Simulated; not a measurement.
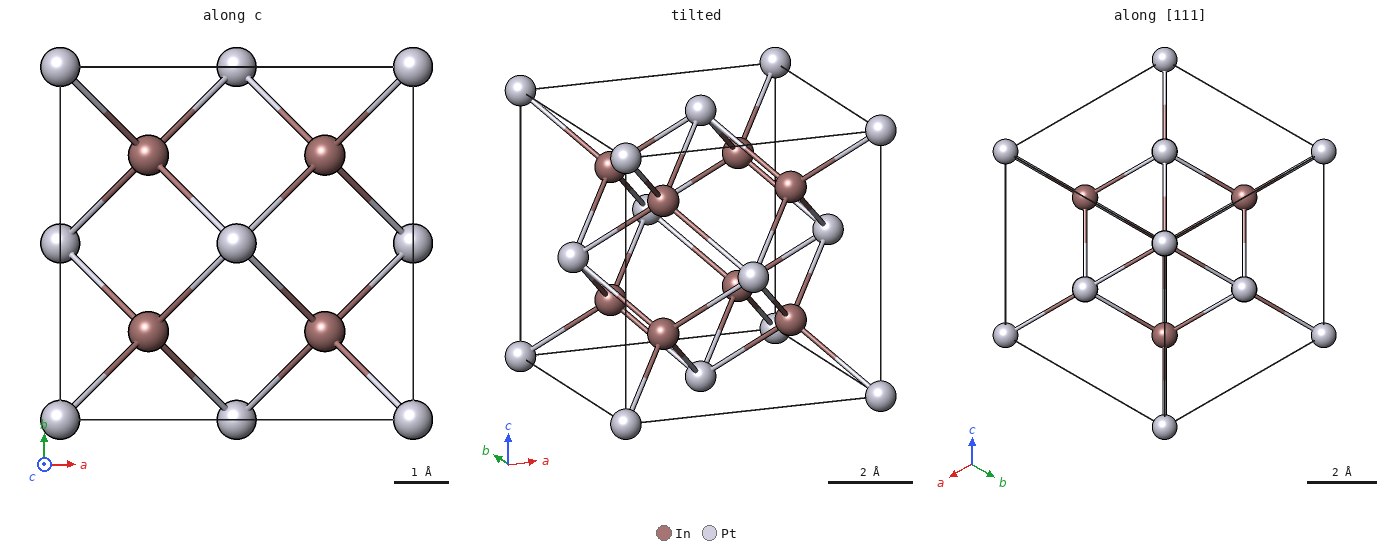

This ball-and-stick model is shown along the c axis, slightly off an axis and along [111]. The edges of the conventional unit cell are marked.

Sticks mark In–Pt up to 3.20 Å (cut-off distances).

Q: What ratio of elements does the structure have?

A: In$_{2}$Pt. The cell holds 8 In, 4 Pt, counting shared atoms by their share.

Q: What are the crystal system and the lattice centring?

A: Face-centred cubic.

Q: What structure family is shown?

A: Fluorite (CaF₂ type).

The model was built from a structure based on an entry of the Crystallography Open Database. The cell was then strained or its atoms displaced on purpose. The program was used for an electronic-structure calculation on it.

At this level of theory the run's own cell isn't at rest (stretched, at -4 GPa), so its distances can differ from those at equilibrium, the more so the softer the solid.

Timing: the PBE single point behind this (3 atoms in its input) took 6 s of wall time on one thread of Arm Neoverse V2. The host was shared, so the time is rough. The program was a development build.
